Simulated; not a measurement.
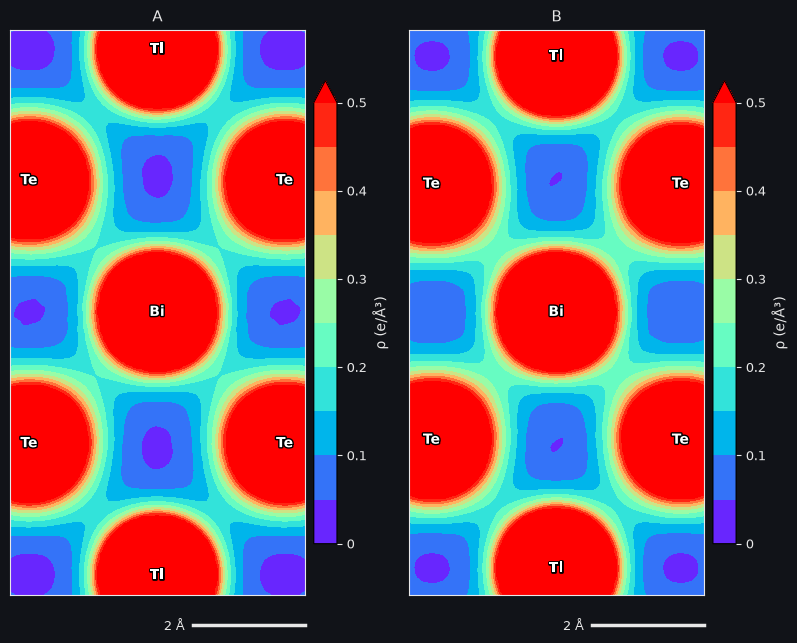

TlBiTe₂. The valence pseudo-density of two cells that differ in size, on the (110) plane of each (indices in the axes of the calculation cell), at one length scale and on one colour scale: A has 35.6 Å³ an atom and B 32.8.

Computed with Kohn-Sham DFT of a periodic cell, LDA, built-in PAW.

The larger cell:

```
CELL_PARAMETERS angstrom
4.58623 0.00000 0.00000
-2.29311 1.32393 7.80728
2.29311 -3.97179 0.00000
ATOMIC_POSITIONS crystal
Bi 0.50000 0.50000 0.50000
Tl 0.00000 0.00000 0.00000
Te 0.25000 0.75000 0.25000
Te 0.75000 0.25000 0.75000
```

The smaller cell: a = 4.465 Å, b = 8.027 Å, c = 4.465 Å, α = 106.15°, β = 60.00°, γ = 106.15°.

Q: What changes from the larger cell to the smaller?

A: From the larger cell to the smaller, Tl–Te goes from 3.29 to 3.20 Å, and the density at its midpoint from 0.17 to 0.19 e/Å³; Bi–Te goes from 3.29 to 3.20 Å, and the density at its midpoint from 0.2 to 0.23 e/Å³; the pressure goes from −4.2 to −1.4 GPa.

Cost: of two timed runs behind this (LDA single point; inputs of 4 atoms), the shorter took 8.5 s of wall time and the longer 9 s, on 2 threads of Arm Neoverse V1. The hosts were shared with other jobs. The program was a development build.
